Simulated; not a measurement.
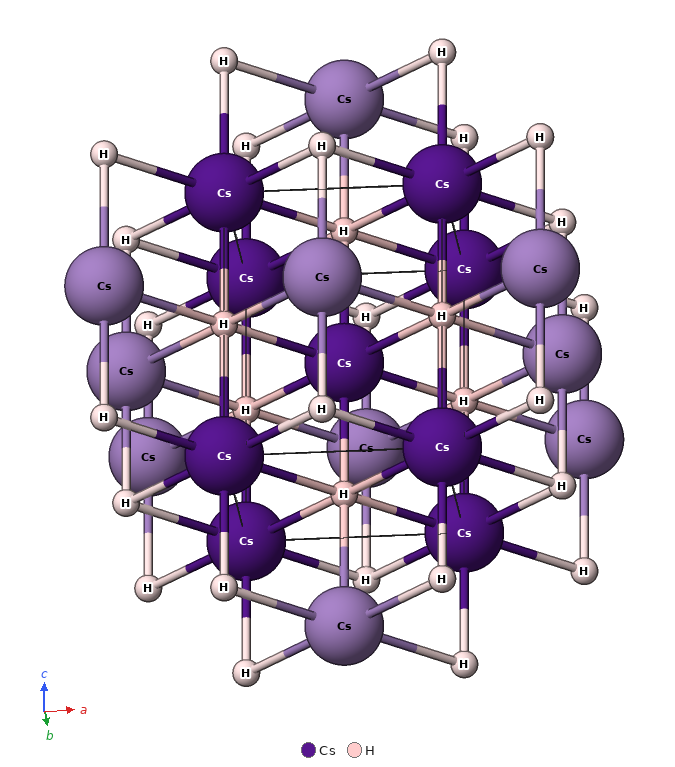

Ball-and-stick drawing of the structure, looking from a general direction. One conventional unit cell is framed, with atoms on its boundary repeated. The first bonded neighbours in the surrounding cells are also shown, in fainter colours.

CsH, space group I4/mmm (No. 139), a = 4.69 Å, b = 4.69 Å, c = 6.12 Å, α = 90.00°, β = 90.00°, γ = 90.00°.

The calculation used an electronic-structure code, DFT LDA, scalar-relativistic, plane waves, PAW, with wavefunction cutoff 420 eV, k-points about 0.21 Å⁻¹ apart, Gaussian smearing of 0.05 eV, no spin polarisation.

> Is it conducting or gapped at this level?

A semiconductor at this level, with a gap of 1.97 eV on the k-mesh (the true edges may lie between mesh points, so the gap can be somewhat smaller).

> Give the pressure and its sign.

The computed pressure is -1.4 GPa (stretched: it would shrink).

Starting structure: a structure as deposited in the Crystallography Open Database. The cell was then strained or its atoms displaced on purpose. It was run through an electronic-structure code as a DFT input.

The LDA single point behind this (2 atoms in its input) took 1.6 s on one thread (processor not recorded). Command: `dft run input.yaml --threads 1 --pin off --max-ram 1228MiB --backend cpu --events-out ev --progress --plain --runs-dir out`. The program was a development build.
